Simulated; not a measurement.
## Run report: ScAs, molecular dynamics (part 1 of 3)

The run: molecular dynamics of ScAs (Fm-3m, 16 atoms in the cell). Method and program: DFT, r2SCAN, plane waves, PAW, no spin polarisation.

The structure derives from an entry of the Crystallography Open Database. The geometry comes from this level: r2SCAN. It belongs to a series of runs on one base structure; here: nve at 1300 K.

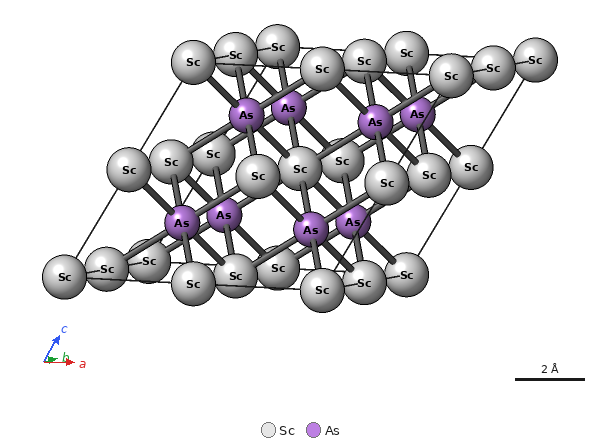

*The structure as given in the input (ball-and-stick view of the cell of the calculation, seen at an oblique angle). An atom can appear more than once, as a periodic image.*

Near neighbours in the periodic cell (some may lie outside the picture): Sc has 6 As at 2.74 Å; As has 6 Sc at 2.74 Å.

Input:
```yaml
crystal:
  lattice:
    - [0.0, 5.474211793, 5.474211793]
    - [5.474211793, 0.0, 5.474211793]
    - [5.474211793, 5.474211793, 0.0]
  atoms:
    - { symbol: Sc, position: [0.0, 0.0, 0.0] }
    - { symbol: As, position: [0.25, 0.25, 0.25] }
    - { symbol: Sc, position: [0.0, 0.0, 0.5] }
    - { symbol: As, position: [0.25, 0.25, 0.75] }
    - { symbol: Sc, position: [0.0, 0.5, 0.0] }
    - { symbol: As, position: [0.25, 0.75, 0.25] }
    - { symbol: Sc, position: [0.0, 0.5, 0.5] }
    - { symbol: As, position: [0.25, 0.75, 0.75] }
    - { symbol: Sc, position: [0.5, 0.0, 0.0] }
    - { symbol: As, position: [0.75, 0.25, 0.25] }
    - { symbol: Sc, position: [0.5, 0.0, 0.5] }
    - { symbol: As, position: [0.75, 0.25, 0.75] }
    - { symbol: Sc, position: [0.5, 0.5, 0.0] }
    - { symbol: As, position: [0.75, 0.75, 0.25] }
    - { symbol: Sc, position: [0.5, 0.5, 0.5] }
    - { symbol: As, position: [0.75, 0.75, 0.75] }
kpoints:
  mp_grid: { grid: [2, 2, 2] }
hamiltonian:
  xc: r2scan
scf:
  occupations: { method: fermi_dirac, width: 0.112 }
md:
  ensemble: nve
  temperature: 1300
  timestep: 2.0
  n_steps: 20
  initial_velocities: maxwell_boltzmann
  seed: 6703
```

Hardware: 4 threads of Arm Neoverse V1, 112 GiB of memory available, shared host.

Run as:
```bash
dft run input.yaml --threads 4 --pin off --max-ram 3686MiB --backend cpu --events-out ev --progress --plain --runs-dir out
```

Output:
```
Warning: md: disabling space-group detection — thermal motion breaks the input geometry's symmetry, so no spatial operation reduces the k-mesh or symmetrises the density; time reversal is kept, so that k and −k are solved as one point where they differ and the mesh holds both, and exact exchange and, on two spinor components, a DFT+U term hold to it where the run has them: on two components no moment then forms, and a state that bears one, which a typed moment (crystal.atoms[].spin; refused beside efield: under a hybrid functional) reaches, can lie lower, under hf by electronvolts; crystal.symmetry.detect: false (a key that needs symmetry detection or time reversal refuses this as the deck is read) with time_reversal: false beside it drops time reversal too
band count auto-derived: 127 (N_el = 208.0; filled up to band 104; 125 by the electrons, moments and atoms)
Engine: dft, aarch64-unknown-linux-gnu
Pseudopotentials: kind: paw
Pseudopotential: Sc, paw, valence charge 11, recommended cutoff 500 eV (meta_gga), Sc.paw
Pseudopotential: As, paw, valence charge 15, recommended cutoff 500 eV (meta_gga), As.paw
Functional definition: r2SCAN
  parameter k0 = 0.174
  parameter k1 = 0.065
  parameter a1 = 4.9479
  exchange = r2scan_x(k0 = k0, k1 = k1, a1 = a1)
  correlation = r2scan_c
Crystal: 16 atoms, lattice volume = 328.091 Å³
Basis set: ecut = 500 eV, 8363 PW (Γ), exchange–correlation on 240×240×240 points (64 copies of the dense FFT grid, shifted against one another)
Bands: 127, of which v1, the nominal top of the filled ones, is band 104 counted from 1 (103 counted from 0)
Symmetry: 1 space group operations
k-points: 8
Non-local potential: Sc, projectors of the file, l = 0: 3, l = 1: 2, l = 2: 3, l = 3: 1
Non-local potential: As, projectors of the file, l = 0: 2, l = 1: 2, l = 2: 3, l = 3: 1
PAW form: soft (Blöchl's): semilocal exchange-correlation on the pseudo side does not see the compensation charge
PAW frozen core: Sc, regenerated for the run's functional (the file was generated under x = pbe(κ = 0.804, μ = 0.2195149727645171), c = pbe(β = 0.06672455060314922))
PAW frozen core: As, regenerated for the run's functional (the file was generated under x = pbe(κ = 0.804, μ = 0.2195149727645171), c = pbe(β = 0.06672455060314922))
PAW one-centre angular grid: Sc, 590 points (default); XC on 160 Gauss nodes
PAW one-centre angular grid: As, 590 points (default); XC on 160 Gauss nodes
Initial density: superposition of atomic densities (neutral atoms: chi_scale 0, normalization atom), corrected by the library's trained network
Initial wavefunctions: pseudopotential atomic-orbital guess
Functional: x = r2scan, c = r2scan; τ floored in thin density (d = 2e-4 eV/Å³)
SCF iter   1: F=—  HF=-56066.647318 eV  |F-HF|=—  |Δ(HF+E_count)|=         —  Δρ=1.35e-2  dr2=9.78e-1  dr2_τ=7.55e-2  ethr=1.77e-3  ⟨swp⟩=5.4  Hψ=3897  notcnv=0
preconditioner: auto → Resta (q_TF=auto, 2.529 Å⁻¹)  ε∞=6.2  [insulator: Δε(μ)=0.727 eV  Ē_g=7.223 eV  σ=0.112 eV  W_gap=0.92  n_scr=88 (ndim 8)  ℏωp=16.4 eV  f_vac=0.000  D(μ)=0.71/eV (n_scr^D=0)  ε∞_Penn≈6.2]
SCF iter   2: F=—  HF=-56066.811882 eV  |F-HF|=—  |Δ(HF+E_count)|=   1.65e-1  Δρ=4.05e-3  dr2=8.36e-2  dr2_τ=7.64e-3  ethr=4.70e-4  ⟨swp⟩=3.9  Hψ=2328  notcnv=0
SCF iter   3: F=—  HF=-56066.804774 eV  |F-HF|=—  |Δ(HF+E_count)|=   7.11e-3  Δρ=1.80e-3  dr2=9.71e-3  dr2_τ=7.17e-4  ethr=4.02e-5  ⟨swp⟩=2.5  Hψ=1513  notcnv=0
SCF iter   4: F=—  HF=-56066.807464 eV  |F-HF|=—  |Δ(HF+E_count)|=   2.69e-3  Δρ=6.41e-4  dr2=9.91e-4  dr2_τ=9.03e-5  ethr=4.67e-6  ⟨swp⟩=2.0  Hψ=1272  notcnv=0
SCF iter   5: F=—  HF=-56066.808096 eV  |F-HF|=—  |Δ(HF+E_count)|=   6.32e-4  Δρ=1.53e-4  dr2=7.25e-5  dr2_τ=2.56e-6  ethr=4.77e-7  ⟨swp⟩=2.0  Hψ=1784  notcnv=0
SCF iter   6: F=—  HF=-56066.808136 eV  |F-HF|=—  |Δ(HF+E_count)|=   3.98e-5  Δρ=3.49e-5  dr2=5.06e-6  dr2_τ=1.43e-7  ethr=3.48e-8  ⟨swp⟩=2.0  Hψ=1272  notcnv=0
SCF iter   7: F=—  HF=-56066.808423 eV  |F-HF|=—  |Δ(HF+E_count)|=   2.87e-4  Δρ=7.39e-6  dr2=2.39e-7  dr2_τ=7.20e-9  ethr=2.43e-9  ⟨swp⟩=2.0  Hψ=1272  notcnv=0
SCF iter   8: F=—  HF=-56066.808424 eV  |F-HF|=—  |Δ(HF+E_count)|=   3.18e-7  Δρ=3.51e-6  dr2=9.65e-8  dr2_τ=3.77e-9  ethr=1.15e-10  ⟨swp⟩=2.0  Hψ=1416  notcnv=0
SCF iter   9: F=-56066.808424 eV  HF=-56066.808424 eV  |F-HF|=8.51e-10  |Δ(HF+E_count)|=   7.41e-9  Δρ=7.35e-7  dr2=1.41e-9  dr2_τ=1.40e-10  ethr=7.69e-12  ⟨swp⟩=2.6  Hψ=3151  notcnv=0
SCF 1 converged in 9 iterations: F = -56066.808424 eV  dr2 = 1.41e-9
  greatest PAW one-centre occupation: 0.999 electrons in one spin orbital (limit 2), on the As atom at site 11 (counted from 0), in its partial waves of l = 2
md step     0: t =     0.00 fs  T =  1300.0 K  F+E_penalty+E_count = -56066.80842358 eV  E_kin = 2.520570 eV  conserved = -56064.28785360 eV  (9 SCF iters)
Initial density: handed on by an earlier stage of this run
Initial wavefunctions: those handed on with the density
iter 1 solved again at ethr=6.29e-6 eV; its pass at ethr=3.10e-3 eV (dr2=1.31e-2 eV) is discarded
SCF iter   1: F=—  HF=-56066.712930 eV  |F-HF|=—  |Δ(HF+E_count)|=         —  Δρ=1.73e-3  dr2=1.31e-2  dr2_τ=1.69e-1  ethr=6.29e-6  ⟨swp⟩=2.0  Hψ=6018  notcnv=0
preconditioner: auto → Resta (q_TF=auto, 2.529 Å⁻¹)  ε∞=6.6  [insulator: Δε(μ)=0.661 eV  Ē_g=6.909 eV  σ=0.112 eV  W_gap=0.90  n_scr=88 (ndim 8)  ℏωp=16.4 eV  f_vac=0.000  D(μ)=0.88/eV (n_scr^D=0)  ε∞_Penn≈6.6]
SCF iter   2: F=—  HF=-56066.793980 eV  |F-HF|=—  |Δ(HF+E_count)|=   8.10e-2  Δρ=9.28e-4  dr2=3.81e-3  dr2_τ=9.93e-5  ethr=6.29e-6  ⟨swp⟩=2.0  Hψ=1848  notcnv=0
SCF iter   3: F=—  HF=-56066.793320 eV  |F-HF|=—  |Δ(HF+E_count)|=   6.60e-4  Δρ=2.21e-4  dr2=1.40e-4  dr2_τ=1.48e-5  ethr=1.83e-6  ⟨swp⟩=2.0  Hψ=1298  notcnv=0
SCF iter   4: F=—  HF=-56066.793358 eV  |F-HF|=—  |Δ(HF+E_count)|=   3.78e-5  Δρ=1.02e-4  dr2=2.64e-5  dr2_τ=2.92e-6  ethr=6.73e-8  ⟨swp⟩=2.4  Hψ=1529  notcnv=0
SCF iter   5: F=—  HF=-56066.793371 eV  |F-HF|=—  |Δ(HF+E_count)|=   1.33e-5  Δρ=3.60e-5  dr2=7.87e-6  dr2_τ=4.04e-7  ethr=1.27e-8  ⟨swp⟩=2.0  Hψ=1444  notcnv=0
SCF iter   6: F=—  HF=-56066.793652 eV  |F-HF|=—  |Δ(HF+E_count)|=   2.81e-4  Δρ=1.07e-5  dr2=3.65e-7  dr2_τ=2.98e-8  ethr=3.78e-9  ⟨swp⟩=2.0  Hψ=1225  notcnv=0
SCF iter   7: F=—  HF=-56066.793652 eV  |F-HF|=—  |Δ(HF+E_count)|=   2.01e-7  Δρ=3.02e-6  dr2=3.18e-8  dr2_τ=1.53e-9  ethr=1.76e-10  ⟨swp⟩=3.0  Hψ=1985  notcnv=0
SCF iter   8: F=-56066.793652 eV  HF=-56066.793652 eV  |F-HF|=1.12e-8  |Δ(HF+E_count)|=   2.48e-8  Δρ=9.89e-7  dr2=5.30e-9  dr2_τ=2.17e-10  ethr=7.69e-12  ⟨swp⟩=4.1  Hψ=2981  notcnv=0
SCF 2 converged in 8 iterations: F = -56066.793652 eV  dr2 = 5.30e-9
  greatest PAW one-centre occupation: 0.999 electrons in one spin orbital (limit 2), on the As atom at site 1 (counted from 0), in its partial waves of l = 2
md step     1: t =     2.00 fs  T =  1292.4 K  F+E_penalty+E_count = -56066.79365226 eV  E_kin = 2.505790 eV  conserved = -56064.28786205 eV  (8 SCF iters)
[... from here on the SCF iterations and repeated set-up lines of each step are left out, up to the last step ...]
SCF 3 converged in 8 iterations: F = -56066.749460 eV  dr2 = 7.06e-9
md step     2: t =     4.00 fs  T =  1269.6 K  F+E_penalty+E_count = -56066.74946003 eV  E_kin = 2.461635 eV  conserved = -56064.28782523 eV  (8 SCF iters)
SCF 4 converged in 8 iterations: F = -56066.676593 eV  dr2 = 7.39e-9
md step     3: t =     6.00 fs  T =  1232.1 K  F+E_penalty+E_count = -56066.67659344 eV  E_kin = 2.388852 eV  conserved = -56064.28774145 eV  (8 SCF iters)
SCF 5 converged in 8 iterations: F = -56066.576575 eV  dr2 = 6.89e-9
md step     4: t =     8.00 fs  T =  1180.5 K  F+E_penalty+E_count = -56066.57657498 eV  E_kin = 2.288967 eV  conserved = -56064.28760823 eV  (8 SCF iters)
SCF 6 converged in 5 iterations: F = -56066.451733 eV  dr2 = 3.74e-9
md step     5: t =    10.00 fs  T =  1116.3 K  F+E_penalty+E_count = -56066.45173296 eV  E_kin = 2.164308 eV  conserved = -56064.28742493 eV  (5 SCF iters)
SCF 7 converged in 3 iterations: F = -56066.305213 eV  dr2 = 7.69e-9
md step     6: t =    12.00 fs  T =  1040.8 K  F+E_penalty+E_count = -56066.30521329 eV  E_kin = 2.018020 eV  conserved = -56064.28719303 eV  (3 SCF iters)
SCF 8 converged in 3 iterations: F = -56066.140966 eV  dr2 = 3.54e-9
md step     7: t =    14.00 fs  T =   956.2 K  F+E_penalty+E_count = -56066.14096647 eV  E_kin = 1.854052 eV  conserved = -56064.28691452 eV  (3 SCF iters)
SCF 9 converged in 3 iterations: F = -56065.963692 eV  dr2 = 1.18e-8
md step     8: t =    16.00 fs  T =   865.0 K  F+E_penalty+E_count = -56065.96369189 eV  E_kin = 1.677101 eV  conserved = -56064.28659105 eV  (3 SCF iters)
SCF 10 converged in 3 iterations: F = -56065.778738 eV  dr2 = 7.52e-9
md step     9: t =    18.00 fs  T =   769.8 K  F+E_penalty+E_count = -56065.77873783 eV  E_kin = 1.492505 eV  conserved = -56064.28623293 eV  (3 SCF iters)
SCF 11 converged in 8 iterations: F = -56065.591941 eV  dr2 = 3.44e-9
md step    10: t =    20.00 fs  T =   673.6 K  F+E_penalty+E_count = -56065.59194076 eV  E_kin = 1.306085 eV  conserved = -56064.28585526 eV  (8 SCF iters)
SCF 12 converged in 4 iterations: F = -56065.409409 eV  dr2 = 6.29e-9
md step    11: t =    22.00 fs  T =   579.7 K  F+E_penalty+E_count = -56065.40940927 eV  E_kin = 1.123934 eV  conserved = -56064.28547523 eV  (4 SCF iters)
SCF 13 converged in 3 iterations: F = -56065.237253 eV  dr2 = 6.05e-9
md step    12: t =    24.00 fs  T =   491.1 K  F+E_penalty+E_count = -56065.23725328 eV  E_kin = 0.952140 eV  conserved = -56064.28511321 eV  (3 SCF iters)
SCF 14 converged in 3 iterations: F = -56065.081274 eV  dr2 = 6.83e-9
md step    13: t =    26.00 fs  T =   410.8 K  F+E_penalty+E_count = -56065.08127359 eV  E_kin = 0.796483 eV  conserved = -56064.28479012 eV  (3 SCF iters)
SCF 15 converged in 3 iterations: F = -56064.946637 eV  dr2 = 8.32e-9
md step    14: t =    28.00 fs  T =   341.5 K  F+E_penalty+E_count = -56064.94663719 eV  E_kin = 0.662112 eV  conserved = -56064.28452560 eV  (3 SCF iters)
SCF 16 converged in 2 iterations: F = -56064.837564 eV  dr2 = 1.04e-8
md step    15: t =    30.00 fs  T =   285.3 K  F+E_penalty+E_count = -56064.83756377 eV  E_kin = 0.553228 eV  conserved = -56064.28433595 eV  (2 SCF iters)
SCF 17 converged in 3 iterations: F = -56064.757064 eV  dr2 = 8.91e-9
md step    16: t =    32.00 fs  T =   243.9 K  F+E_penalty+E_count = -56064.75706411 eV  E_kin = 0.472831 eV  conserved = -56064.28423347 eV  (3 SCF iters)
SCF 18 converged in 3 iterations: F = -56064.706758 eV  dr2 = 4.32e-9
md step    17: t =    34.00 fs  T =   217.9 K  F+E_penalty+E_count = -56064.70675777 eV  E_kin = 0.422534 eV  conserved = -56064.28422408 eV  (3 SCF iters)
SCF 19 converged in 3 iterations: F = -56064.686795 eV  dr2 = 3.39e-9
md step    18: t =    36.00 fs  T =   207.6 K  F+E_penalty+E_count = -56064.68679488 eV  E_kin = 0.402490 eV  conserved = -56064.28430523 eV  (3 SCF iters)
SCF 20 converged in 3 iterations: F = -56064.695893 eV  dr2 = 3.58e-9
md step    19: t =    38.00 fs  T =   212.2 K  F+E_penalty+E_count = -56064.69589263 eV  E_kin = 0.411426 eV  conserved = -56064.28446703 eV  (3 SCF iters)
iter 1 solved again at ethr=1.18e-6 eV; its pass at ethr=3.10e-3 eV (dr2=2.45e-3 eV) is discarded
SCF iter   1: F=—  HF=-56064.720259 eV  |F-HF|=—  |Δ(HF+E_count)|=         —  Δρ=6.83e-4  dr2=2.32e-3  dr2_τ=2.33e-2  ethr=1.18e-6  ⟨swp⟩=2.1  Hψ=4812  notcnv=0
preconditioner: auto → Resta (q_TF=auto, 2.529 Å⁻¹)  ε∞=6.7  [insulator: Δε(μ)=0.506 eV  Ē_g=6.885 eV  σ=0.112 eV  W_gap=0.81  n_scr=88 (ndim 8)  ℏωp=16.4 eV  f_vac=0.000  D(μ)=0.89/eV (n_scr^D=0)  ε∞_Penn≈6.7]
SCF iter   2: F=—  HF=-56064.731262 eV  |F-HF|=—  |Δ(HF+E_count)|=   1.10e-2  Δρ=3.65e-4  dr2=5.67e-4  dr2_τ=1.59e-5  ethr=1.11e-6  ⟨swp⟩=2.0  Hψ=1848  notcnv=0
SCF iter   3: F=—  HF=-56064.731197 eV  |F-HF|=—  |Δ(HF+E_count)|=   6.48e-5  Δρ=1.05e-4  dr2=5.15e-5  dr2_τ=4.21e-6  ethr=2.73e-7  ⟨swp⟩=2.0  Hψ=1296  notcnv=0
SCF iter   4: F=—  HF=-56064.731203 eV  |F-HF|=—  |Δ(HF+E_count)|=   6.04e-6  Δρ=3.81e-5  dr2=4.17e-6  dr2_τ=3.06e-7  ethr=2.48e-8  ⟨swp⟩=2.0  Hψ=1304  notcnv=0
SCF iter   5: F=—  HF=-56064.731481 eV  |F-HF|=—  |Δ(HF+E_count)|=   2.77e-4  Δρ=1.33e-5  dr2=9.49e-7  dr2_τ=4.05e-8  ethr=2.00e-9  ⟨swp⟩=2.0  Hψ=1465  notcnv=0
SCF iter   6: F=—  HF=-56064.731481 eV  |F-HF|=—  |Δ(HF+E_count)|=   1.24e-7  Δρ=4.53e-6  dr2=9.01e-8  dr2_τ=8.13e-9  ethr=4.56e-10  ⟨swp⟩=2.0  Hψ=1372  notcnv=0
SCF iter   7: F=-56064.731481 eV  HF=-56064.731481 eV  |F-HF|=1.25e-9  |Δ(HF+E_count)|=   2.27e-8  Δρ=1.74e-6  dr2=1.22e-8  dr2_τ=7.80e-10  ethr=7.69e-12  ⟨swp⟩=4.0  Hψ=2960  notcnv=0
SCF 21 converged in 7 iterations: F = -56064.731481 eV  dr2 = 1.22e-8
md step    20: t =    40.00 fs  T =   230.4 K  F+E_penalty+E_count = -56064.73148065 eV  E_kin = 0.446787 eV  conserved = -56064.28469357 eV  (7 SCF iters)
iter 1 solved again at ethr=5.85e-12 eV; its pass at ethr=3.10e-3 eV (dr2=1.22e-8 eV) is discarded
SCF iter   1: F=—  HF=-56064.731481 eV  |F-HF|=—  |Δ(HF+E_count)|=         —  Δρ=1.74e-6  dr2=1.22e-8  dr2_τ=7.80e-10  ethr=5.85e-12  ⟨swp⟩=2.2  Hψ=3673  notcnv=0
preconditioner: auto → Resta (q_TF=auto, 2.529 Å⁻¹)  ε∞=6.7  [insulator: Δε(μ)=0.505 eV  Ē_g=6.884 eV  σ=0.112 eV  W_gap=0.81  n_scr=88 (ndim 8)  ℏωp=16.4 eV  f_vac=0.000  D(μ)=0.89/eV (n_scr^D=0)  ε∞_Penn≈6.7]
SCF iter   2: F=-56064.731481 eV  HF=-56064.731481 eV  |F-HF|=2.21e-9  |Δ(HF+E_count)|=   1.86e-9  Δρ=9.62e-7  dr2=3.02e-9  dr2_τ=1.32e-10  ethr=5.84e-12  ⟨swp⟩=3.0  Hψ=2682  notcnv=0
SCF 22 converged in 2 iterations: F = -56064.731481 eV  dr2 = 3.02e-9
```

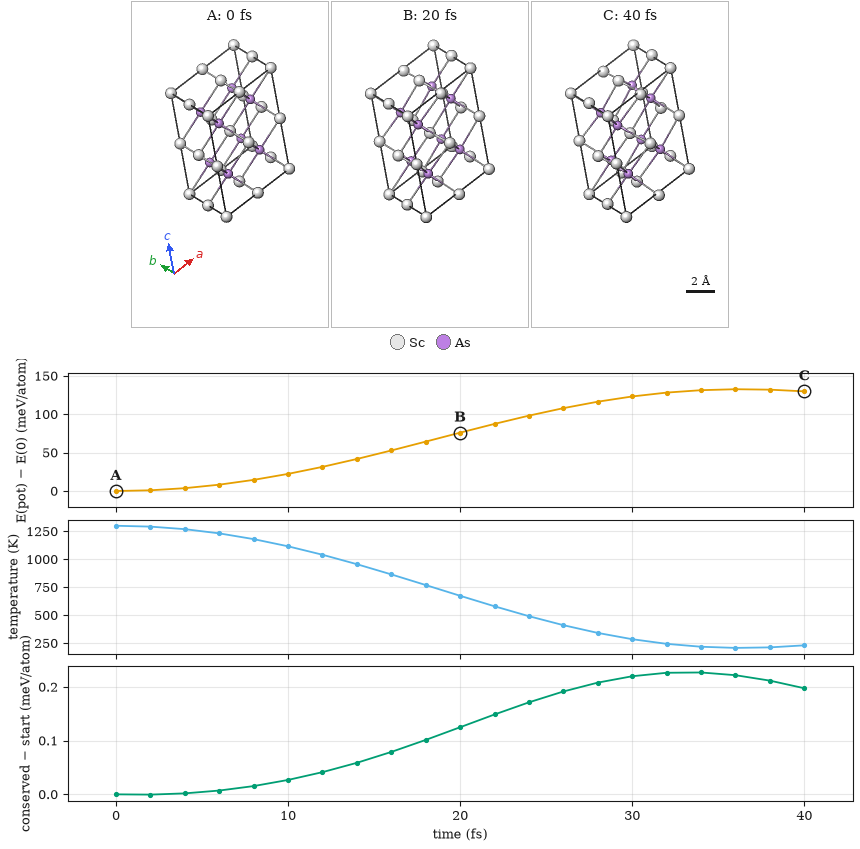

*Frames of the molecular dynamics (ball-and-stick, reduced simulation cell, seen slightly off an axis) above the curves, on which the letters mark them.*

The trajectory kept here has 21 frames over 40 fs. The temperature starts at 1300 K, ranges from 208 to 1300 K and averages 354 K over the second half. The potential energy ends 129.8 meV/atom above its first value. The conserved quantity stays within 0.23 meV/atom. With the common drift removed, the root-mean-square displacement is 0.20 Å, and Sc13 has moved furthest (0.38 Å).

Time and hardware: the r2SCAN dynamics run behind this (16 atoms in its input) took 4.1 min on 4 threads of Arm Neoverse V1. The machine was shared, and the program was a development build.
